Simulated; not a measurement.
# Geometry relaxation, with input and output: Al (part 1 of 2)

Al (slab, 16 atoms in the cell), computed with DFT PBE+D3(BJ), scalar-relativistic, plane waves, PAW, no spin polarisation.

The structure derives from an entry of the Crystallography Open Database. The input holds or restrains some coordinates. It belongs to a series of runs on one base structure; here: clean slab, lower half held. Figures and captions count atoms from 1; the log counts them from 0 in places.

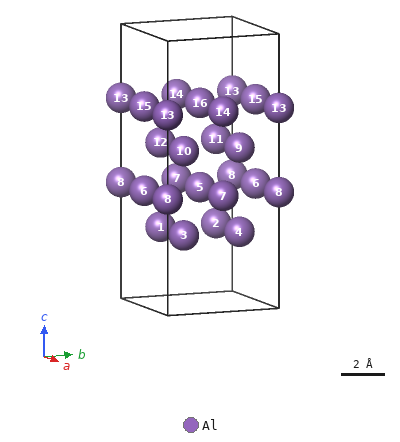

**Figure 1.** The input geometry (spheres-only view of the cell of the calculation, with the vacuum cut short, seen slightly off an axis; atoms are numbered from 1 in the order of the input). An atom can appear more than once, as a periodic image.

### Summary

```tsv
quantity	value
outcome	converged under the restraints of the input
electrons treated	48
free energy	−8600.1568 eV
work function, top face	4.29 eV
work function, bottom face	4.31 eV
Fermi energy	0.162 eV
gap on the k-point mesh	none (metallic)
final volume	728.83 Å³
work function (upper face)	4.29 eV
largest force (length of the vector) at the end, held atoms and coordinates included	0.247 eV/Å
hardware	4 threads of Intel Xeon (Granite Rapids), 32 GiB of memory available, shared host
wall time	8.6 s (CPU time 32 s)
peak memory	1.1 GiB
```

### Notes

Warnings of the run: the exchange-correlation potential is rough where the density is thin.

### The input
```yaml
crystal:
  lattice:
    - [5.6324246406, 0.0, 0.0]
    - [0.0, 5.6324246406, 0.0]
    - [0.0, 0.0, 22.9740884869]
  atoms:
    - { symbol: Al, position: [0.25, 0.25, 0.3699820345] }
    - { symbol: Al, position: [0.25, 0.75, 0.3699820345] }
    - { symbol: Al, position: [0.75, 0.25, 0.3699820345] }
    - { symbol: Al, position: [0.75, 0.75, 0.3699820345] }
    - { symbol: Al, position: [0.5, 0.5, 0.4566606782] }
    - { symbol: Al, position: [0.5, 0.0, 0.4566606782] }
    - { symbol: Al, position: [0.0, 0.5, 0.4566606782] }
    - { symbol: Al, position: [0.0, 0.0, 0.4566606782] }
    - { symbol: Al, position: [0.75, 0.75, 0.5433393218] }
    - { symbol: Al, position: [0.75, 0.25, 0.5433393218] }
    - { symbol: Al, position: [0.25, 0.75, 0.5433393218] }
    - { symbol: Al, position: [0.25, 0.25, 0.5433393218] }
    - { symbol: Al, position: [0.0, 0.0, 0.6300179655] }
    - { symbol: Al, position: [0.0, 0.5, 0.6300179655] }
    - { symbol: Al, position: [0.5, 0.0, 0.6300179655] }
    - { symbol: Al, position: [0.5, 0.5, 0.6300179655] }
basis:
  ecutwfc: 420
kpoints:
  mp_grid: { grid: [5, 5, 1] }
hamiltonian:
  xc: pbe
  dispersion: d3bj
scf:
  occupations: { method: gaussian, width: 0.1 }
output:
  forces: true
  eigenvalues: true
  write_density: true
  write_potential: true
  elf: true
  volumetric_format: npy
relax:
  adjacent_minimum: "off"
  f_tol: 0.03
  max_steps: 70
  constraints: [{ sites: [0, 1, 2, 3, 4, 5, 6, 7] }]
efield:
  axis: 3
  dipole_correction: true
  ramp_width: 0.04
```

Run as:
```bash
dft run input.yaml --threads 4 --pin off --max-ram 10240MiB --backend cpu --events-out ev --progress --plain --runs-dir out
```

### Log
```
Engine: dft, x86_64-unknown-linux-gnu
Pseudopotentials: kind: paw
Pseudopotential: Al, paw, valence charge 3, recommended cutoff 420 eV (normal), Al.paw
Functional definition: PBE
  parameter kappa = 0.804
  parameter beta = 0.06672455060314922
  exchange = pbe_x(kappa = kappa, mu = beta*pi^2/3)
  correlation = pbe_c(beta = beta)
Crystal: 16 atoms, lattice volume = 728.835 Å³
Basis set: ecut = 420 eV, 14257 PW (Γ), exchange–correlation on 80×80×320 points (8 copies of the dense FFT grid, shifted against one another)
Bands: 40, of which v1, the nominal top of the filled ones, is band 24 counted from 1 (23 counted from 0)
Symmetry: 32 space group operations
k-points: 6 of 25
Non-local potential: Al, projectors of the file, l = 0: 2, l = 1: 2, l = 2: 1
PAW form: soft (Blöchl's): semilocal exchange-correlation on the pseudo side does not see the compensation charge
PAW one-centre angular grid: Al, 110 points (default); XC on 64 Gauss nodes
Initial density: superposition of atomic densities (neutral atoms: chi_scale 0, normalization atom), corrected by the library's trained network
Initial wavefunctions: pseudopotential atomic-orbital guess
Functional: x = pbe(κ = 0.804, μ = 0.2195149727645171), c = pbe(β = 0.06672455060314922)
SCF iter   1: F=—  HF=-8600.062548 eV  |F-HF|=—  |Δ(HF+E_count)|=         —  Δρ=1.52e-3  dr2=4.16e-2  ethr=1.77e-3  p=0.000 e·Å  D=1.50e-14 V/Å  ΔV_dip=-0.00 eV  dr2_dipole=1.78e-8  V_vac-E_F(+/−)=4.21/4.21 eV  ⟨swp⟩=10.8  Hψ=1484  notcnv=0  defer=2
efield: sawtooth ramp at fractional position 0.9800 (placed from the atoms, in the widest stretch of the axis that holds none; the zero of the levels goes with the place), width 0.0400; the density the first Hamiltonian is built on has a dipole p = 0.000 e·Å; the dipole correction subtracts the counter field D = 1.50e-14 V/Å, which shifts the + side's vacuum level by -0.00 eV against the − side's; the planar-averaged density in the ramp window peaks in size at 6.5e-6 e/Å³
preconditioner: auto → LDOS  [metal: Δε(μ)=0.097 eV  Ē_g=6.272 eV  σ=0.100 eV  W_gap=0.46  n_scr=68 (ndim 8)  ℏωp=9.5 eV  f_vac=0.524  D(μ)=6.89/eV (n_scr^D=28)  β→1.0]
SCF iter   2: F=—  HF=-8600.056657 eV  |F-HF|=—  |Δ(HF+E_count)|=   5.89e-3  Δρ=4.61e-4  dr2=3.37e-3  ethr=8.67e-5  p=0.000 e·Å  D=2.11e-5 V/Å  ΔV_dip=-0.00 eV  dr2_dipole=1.62e-8  V_vac-E_F(+/−)=4.32/4.32 eV  ⟨swp⟩=2.2  Hψ=443  notcnv=0  defer=9
SCF iter   3: F=—  HF=-8600.058685 eV  |F-HF|=—  |Δ(HF+E_count)|=   2.03e-3  Δρ=1.71e-4  dr2=7.75e-4  ethr=7.01e-6  p=0.000 e·Å  D=1.54e-6 V/Å  ΔV_dip=-0.00 eV  dr2_dipole=2.52e-11  V_vac-E_F(+/−)=4.34/4.34 eV  ⟨swp⟩=2.3  Hψ=392  notcnv=0  defer=9
SCF iter   4: F=—  HF=-8600.058577 eV  |F-HF|=—  |Δ(HF+E_count)|=   1.08e-4  Δρ=6.25e-5  dr2=7.87e-5  ethr=1.61e-6  p=-0.000 e·Å  D=-1.06e-6 V/Å  ΔV_dip=0.00 eV  dr2_dipole=5.80e-10  V_vac-E_F(+/−)=4.33/4.33 eV  ⟨swp⟩=2.7  Hψ=353  notcnv=0  defer=9
iter 5 did not close the SCF: its close was put off for the readings that it lacked (scf_convergence_deferred on its scf_iter line)
SCF iter   5: F=-8600.058577 eV  HF=-8600.058579 eV  |F-HF|=1.43e-6  |Δ(HF+E_count)|=   2.04e-6  Δρ=1.61e-5  dr2=7.35e-6  ethr=1.64e-7  p=-0.000 e·Å  D=-2.45e-7 V/Å  ΔV_dip=0.00 eV  dr2_dipole=7.53e-11  V_vac-E_F(+/−)=4.33/4.33 eV  ⟨swp⟩=2.7  Hψ=357  notcnv=0  defer=9
SCF iter   6: F=-8600.058581 eV  HF=-8600.058581 eV  |F-HF|=2.37e-8  |Δ(HF+E_count)|=   2.10e-6  Δρ=2.60e-6  dr2=1.96e-7  ethr=1.53e-8  p=-0.000 e·Å  D=-1.52e-7 V/Å  ΔV_dip=0.00 eV  dr2_dipole=5.46e-12  V_vac-E_F(+/−)=4.32/4.32 eV  ⟨swp⟩=25.3  Hψ=2553  notcnv=0
SCF 1 converged in 6 iterations: F = -8600.058581 eV  dr2 = 1.96e-7
  greatest PAW one-centre occupation: 0.475 electrons in one spin orbital (limit 2), on the Al atom at site 3 (counted from 0), in its partial waves of l = 0
relax step   1: F+E_penalty+E_count = -8600.05858082 eV  Δ(F+E_penalty+E_count) = +0.000e0 eV  max|allowed force component| = 2.843e-1 eV/Å  Δτ_max = 0.0000 Å  (6 SCF iters, dr2 threshold 2.25e-5 eV, accepted)
Initial density: handed on by an earlier stage of this run
Initial wavefunctions: those handed on with the density
iter 1 solved again at ethr=8.63e-4 eV; its pass at ethr=3.10e-3 eV (dr2=4.14e-1 eV) is discarded
SCF iter   1: F=—  HF=-8600.195308 eV  |F-HF|=—  |Δ(HF+E_count)|=         —  Δρ=2.67e-3  dr2=4.10e-1  ethr=8.63e-4  p=-0.000 e·Å  D=-1.45e-7 V/Å  ΔV_dip=0.00 eV  dr2_dipole=6.45e-2  V_vac-E_F(+/−)=4.33/4.33 eV  ⟨swp⟩=1.0  Hψ=1070  notcnv=0  defer=23
efield: sawtooth ramp at fractional position 0.9800 (handed on by an earlier solve), width 0.0400; the density the first Hamiltonian is built on has a dipole p = -0.000 e·Å; the dipole correction subtracts the counter field D = -1.45e-7 V/Å, which shifts the + side's vacuum level by +0.00 eV against the − side's; the planar-averaged density in the ramp window peaks in size at 1.2e-7 e/Å³
preconditioner: auto → LDOS  [insulator: Δε(μ)=0.139 eV  Ē_g=6.153 eV  σ=0.100 eV  W_gap=0.54  n_scr=68 (ndim 8)  ℏωp=9.5 eV  f_vac=0.511  D(μ)=12.03/eV (n_scr^D=68)  ε∞_Penn≈3.4  β→1.0]
SCF iter   2: F=—  HF=-8600.157383 eV  |F-HF|=—  |Δ(HF+E_count)|=   3.79e-2  Δρ=1.15e-3  dr2=1.36e-1  ethr=8.53e-4  p=0.004 e·Å  D=9.21e-4 V/Å  ΔV_dip=-0.02 eV  dr2_dipole=3.73e-2  V_vac-E_F(+/−)=4.31/4.33 eV  ⟨swp⟩=2.2  Hψ=283  notcnv=0  defer=23
SCF iter   3: F=—  HF=-8600.150974 eV  |F-HF|=—  |Δ(HF+E_count)|=   6.41e-3  Δρ=5.62e-4  dr2=2.02e-2  ethr=2.84e-4  p=0.006 e·Å  D=1.47e-3 V/Å  ΔV_dip=-0.03 eV  dr2_dipole=4.51e-3  V_vac-E_F(+/−)=4.28/4.31 eV  ⟨swp⟩=1.8  Hψ=244  notcnv=0  defer=23
SCF iter   4: F=—  HF=-8600.149538 eV  |F-HF|=—  |Δ(HF+E_count)|=   1.44e-3  Δρ=1.02e-4  dr2=4.64e-4  ethr=4.21e-5  p=0.004 e·Å  D=9.17e-4 V/Å  ΔV_dip=-0.02 eV  dr2_dipole=4.53e-5  V_vac-E_F(+/−)=4.29/4.31 eV  ⟨swp⟩=2.0  Hψ=278  notcnv=0  defer=23
SCF iter   5: F=—  HF=-8600.150537 eV  |F-HF|=—  |Δ(HF+E_count)|=   9.98e-4  Δρ=3.71e-5  dr2=1.13e-4  ethr=9.66e-7  p=0.004 e·Å  D=9.80e-4 V/Å  ΔV_dip=-0.02 eV  dr2_dipole=3.31e-5  V_vac-E_F(+/−)=4.29/4.31 eV  ⟨swp⟩=2.0  Hψ=385  notcnv=0  defer=31
SCF iter   6: F=—  HF=-8600.150539 eV  |F-HF|=—  |Δ(HF+E_count)|=   2.36e-6  Δρ=1.27e-5  dr2=1.90e-5  ethr=2.36e-7  p=0.004 e·Å  D=1.01e-3 V/Å  ΔV_dip=-0.02 eV  dr2_dipole=4.97e-6  V_vac-E_F(+/−)=4.29/4.31 eV  ⟨swp⟩=1.3  Hψ=218  notcnv=0  defer=31
SCF iter   7: F=-8600.150540 eV  HF=-8600.150540 eV  |F-HF|=2.35e-7  |Δ(HF+E_count)|=   1.07e-6  Δρ=4.07e-6  dr2=6.83e-7  ethr=1.05e-8  p=0.004 e·Å  D=1.05e-3 V/Å  ΔV_dip=-0.02 eV  dr2_dipole=3.61e-9  V_vac-E_F(+/−)=4.28/4.31 eV  ⟨swp⟩=29.0  Hψ=2509  notcnv=0
SCF 2 converged in 7 iterations: F = -8600.150540 eV  dr2 = 6.83e-7
  greatest PAW one-centre occupation: 0.478 electrons in one spin orbital (limit 2), on the Al atom at site 15 (counted from 0), in its partial waves of l = 0
relax step   2: F+E_penalty+E_count = -8600.15053989 eV  Δ(F+E_penalty+E_count) = -9.196e-2 eV  max|allowed force component| = 5.125e-2 eV/Å  Δτ_max = 0.1949 Å  (7 SCF iters, dr2 threshold 5.05e-6 eV, accepted)
SCF iter   1: F=—  HF=-8600.157935 eV  |F-HF|=—  |Δ(HF+E_count)|=         —  Δρ=5.46e-4  dr2=1.79e-2  ethr=3.79e-4  p=0.004 e·Å  D=1.05e-3 V/Å  ΔV_dip=-0.02 eV  dr2_dipole=2.80e-3  V_vac-E_F(+/−)=4.29/4.31 eV  ⟨swp⟩=2.8  Hψ=540  notcnv=0  defer=42
efield: sawtooth ramp at fractional position 0.9800 (handed on by an earlier solve), width 0.0400; the density the first Hamiltonian is built on has a dipole p = 0.004 e·Å; the dipole correction subtracts the counter field D = 1.05e-3 V/Å, which shifts the + side's vacuum level by -0.02 eV against the − side's; the planar-averaged density in the ramp window peaks in size at 2.9e-7 e/Å³
preconditioner: auto → LDOS  [metal: Δε(μ)=0.023 eV  Ē_g=6.192 eV  σ=0.100 eV  W_gap=0.13  n_scr=68 (ndim 8)  ℏωp=9.5 eV  f_vac=0.516  D(μ)=10.97/eV (n_scr^D=60)  β→1.0]
SCF iter   2: F=—  HF=-8600.156029 eV  |F-HF|=—  |Δ(HF+E_count)|=   1.91e-3  Δρ=2.15e-4  dr2=3.90e-3  ethr=3.73e-5  p=0.004 e·Å  D=1.01e-3 V/Å  ΔV_dip=-0.02 eV  dr2_dipole=9.42e-4  V_vac-E_F(+/−)=4.28/4.31 eV  ⟨swp⟩=2.2  Hψ=338  notcnv=0  defer=38
SCF iter   3: F=—  HF=-8600.155767 eV  |F-HF|=—  |Δ(HF+E_count)|=   2.62e-4  Δρ=8.54e-5  dr2=4.64e-4  ethr=8.13e-6  p=0.003 e·Å  D=7.67e-4 V/Å  ΔV_dip=-0.02 eV  dr2_dipole=9.66e-5  V_vac-E_F(+/−)=4.29/4.31 eV  ⟨swp⟩=1.8  Hψ=288  notcnv=0  defer=38
SCF iter   4: F=—  HF=-8600.155789 eV  |F-HF|=—  |Δ(HF+E_count)|=   2.15e-5  Δρ=1.75e-5  dr2=2.00e-5  ethr=9.67e-7  p=0.003 e·Å  D=8.66e-4 V/Å  ΔV_dip=-0.02 eV  dr2_dipole=3.55e-7  V_vac-E_F(+/−)=4.29/4.31 eV  ⟨swp⟩=2.0  Hψ=253  notcnv=0  defer=38
SCF iter   5: F=—  HF=-8600.156770 eV  |F-HF|=—  |Δ(HF+E_count)|=   9.81e-4  Δρ=7.32e-6  dr2=4.25e-6  ethr=4.16e-8  p=0.003 e·Å  D=8.64e-4 V/Å  ΔV_dip=-0.02 eV  dr2_dipole=6.22e-7  V_vac-E_F(+/−)=4.29/4.31 eV  ⟨swp⟩=2.2  Hψ=332  notcnv=0  defer=38
SCF iter   6: F=—  HF=-8600.156770 eV  |F-HF|=—  |Δ(HF+E_count)|=   2.57e-7  Δρ=3.94e-6  dr2=5.85e-7  ethr=8.86e-9  p=0.003 e·Å  D=8.50e-4 V/Å  ΔV_dip=-0.02 eV  dr2_dipole=1.33e-7  V_vac-E_F(+/−)=4.29/4.31 eV  ⟨swp⟩=2.3  Hψ=341  notcnv=0  defer=38
SCF iter   7: F=-8600.156770 eV  HF=-8600.156770 eV  |F-HF|=3.27e-8  |Δ(HF+E_count)|=   1.90e-7  Δρ=1.10e-6  dr2=2.46e-8  ethr=2.08e-10  p=0.003 e·Å  D=8.49e-4 V/Å  ΔV_dip=-0.02 eV  dr2_dipole=6.89e-9  V_vac-E_F(+/−)=4.29/4.31 eV  ⟨swp⟩=21.3  Hψ=2168  notcnv=0
SCF 3 converged in 7 iterations: F = -8600.156770 eV  dr2 = 2.46e-8
relax step   3: F+E_penalty+E_count = -8600.15677001 eV  Δ(F+E_penalty+E_count) = -6.230e-3 eV  max|allowed force component| = 3.691e-3 eV/Å  Δτ_max = 0.0392 Å  (7 SCF iters, accepted)
```

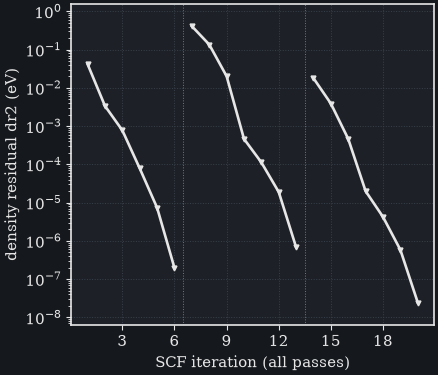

**Figure 2.** Convergence of the self-consistent field: density residual dr2 against the SCF iteration. The dotted lines part the SCF passes of the relaxation: geometry steps, rejected trials and re-solves on a re-selected basis. The passes take 6, 7 and 7 iterations.

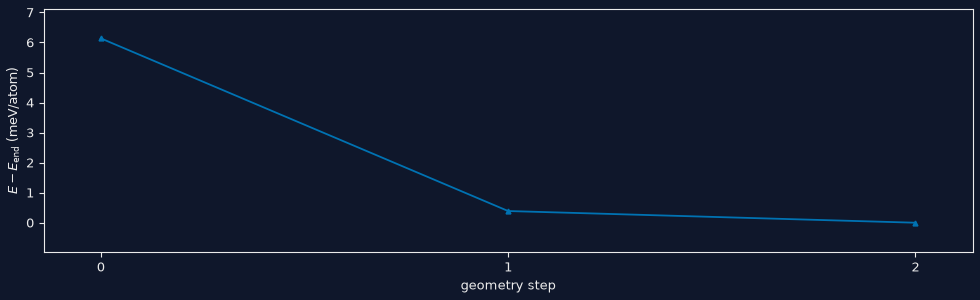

**Figure 3.** Progress of the restrained relaxation, step by step (the first geometry is step 0 here and step 1 in the log).

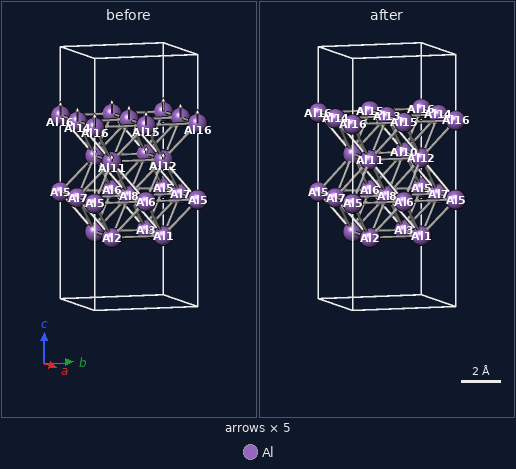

**Figure 4.** Before (left) and after (right) the restrained relaxation, at one scale (ball-and-stick view of the cell of the calculation, with the vacuum cut short (origin shifted), seen slightly off an axis). The white arrows give the displacements, magnified 5 times. The largest moves, 0.16 Å, are those of Al13, Al14, Al15 and Al16. The cell stays as it was. Distances before and after: Al5–Al10 2.816 → 2.876 Å, Al10–Al13 2.816 → 2.868 Å. The energy falls by 6.1 meV per atom in 2 geometry steps. Largest force component left free by the constraints: 0.28 eV/Å at the start, 0.0037 eV/Å at the end. (Atoms are counted from 1 in the order of the input.)
